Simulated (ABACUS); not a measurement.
System: Bi, space group P2/m (No. 10).

Input file:
```
INPUT_PARAMETERS
suffix              Bi
calculation         scf
basis_type          pw
pseudo_dir          ./
symmetry            1
dft_functional      pbesol
ecutwfc             66
pseudo_rcut         7
nspin               1
nbands              19
ks_solver           dav
smearing_method     fd
smearing_sigma      0.00367493
scf_thr             1e-08
scf_nmax            100
mixing_type         broyden
mixing_beta         0.7
cal_force           1
cal_stress          1
kpar                4
```

Launched with:
```bash
OMP_NUM_THREADS=1 mpirun -np 4 abacus > log
```

Method: DFT in plane waves or numerical atomic orbitals with pseudopotentials, no spin polarisation; energies at scaled volumes of the given cell, shape and fractions fixed, counted from the fit's minimum, third-order Birch-Murnaghan fit (ABACUS 3.10.1). Level: PBEsol.

```csv
setting,value
k mesh,8×8×4
occupations,Fermi–Dirac
smearing width,0.05 eV
potentials,PseudoDojo NC SR 0.4.1 PBEsol standard
wave cutoff,898 eV
density cutoff,3592 eV
program settings,basis pw
```

Describe the result: the energy and pressure against volume. The volume takes the values 31.60, 32.27, 32.94, 33.61, 34.29, 34.96, 35.63 Å³/atom.

A third-order Birch–Murnaghan fit gives V0 = 33.36 Å³/atom, B0 = 53.9 GPa and B′ = 4.7. The energy is 17.45 meV/atom at volume 31.60 Å³/atom and 22.86 meV/atom at 35.63 Å³/atom; the lowest computed point is at volume 33.61 Å³/atom (0.31 meV/atom), and no other minimum shows. The pressure falls from 3.29 GPa at volume 31.60 Å³/atom to −3.07 GPa at 35.63 Å³/atom, and changes sign near 33.35 Å³/atom.

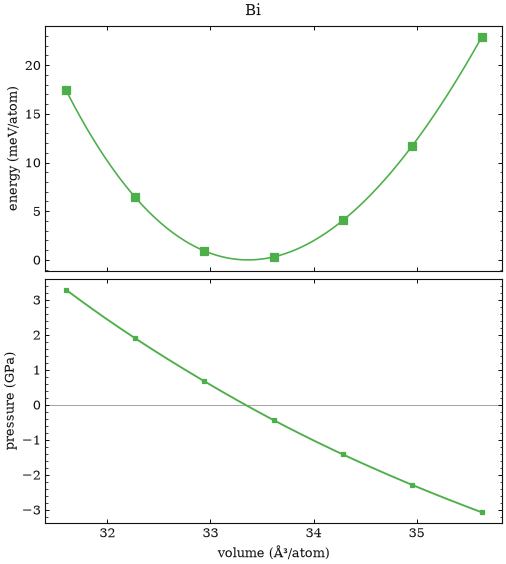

Limits of the calculation: spin-orbit coupling left out, heavy elements; the atomic fractions, and in a volume scan the shape, are frozen while scaling, which makes layered, chain and framework solids too stiff.

Cost: 8 timed runs behind this (PBEsol equation of state; inputs of 2 atoms) took 11 to 96 s of wall time each (median 12 s), on 4 MPI ranks of Intel Xeon Platinum 8488C (Sapphire Rapids). The hosts were shared with other jobs, which can slow a run.
